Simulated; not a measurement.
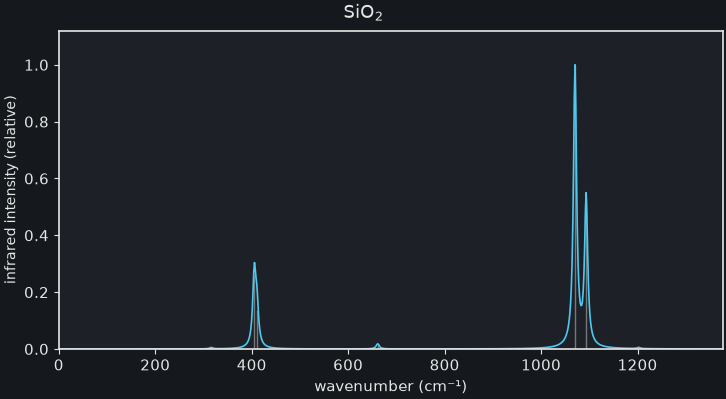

Plotted: infrared spectrum of the zone-centre phonons for SiO₂, space group I4/mmm (No. 139). Lines are broadened by Lorentzians of 7.9 cm⁻¹ full width; the spectrum is scaled to its strongest line. These are zero-field (TO) frequencies; inactive modes don't show. Modes with imaginary frequency are left out of the spectrum.

The given structure:
```
CELL_PARAMETERS angstrom
-4.50495 4.50495 2.63622
4.50495 -4.50495 2.63622
4.50495 4.50495 -2.63622
ATOMIC_POSITIONS crystal
Si 0.17692 0.17692 0.35384
Si 0.82308 0.17692 0.00000
Si 0.17692 0.82308 0.00000
Si 0.82308 0.82308 0.64616
O 0.50000 0.50000 0.50000
O 0.00000 0.50000 0.00000
O 0.50000 0.00000 0.00000
O 0.00000 0.00000 0.50000
O 0.00000 0.20946 0.20946
O 0.79054 0.00000 0.79054
O 0.20946 0.00000 0.20946
O 0.00000 0.79054 0.79054
```

Computed with an electronic-structure code: infrared-active and silent optical phonons at the zone centre of an insulator with atoms at rest in the given cell, intensity summed over the level, zero macroscopic field, imaginary frequencies are negative; PAW. Level: PBE, no spin polarisation.

- wave cutoff: 420 eV
- k mesh: 6×6×6
- occupations: fixed
- pressure: 0 GPa

Q: Which are the strongest infrared lines?

A: The strongest infrared line is at 1070.3 cm⁻¹, followed by 1093.4 (53 % of it), 405.4 (26 % of it) and 410.8 (14 % of it).

The PBE phonon run behind this needed 6.7 min of wall time on 4 threads of Arm Neoverse V1, with a peak memory of 4 GiB. Command: `dft run input.yaml --threads 4 --pin off --max-ram 12288MiB --backend cpu --events-out ev --progress --plain --runs-dir out`. The host was shared, and the program was a development build.
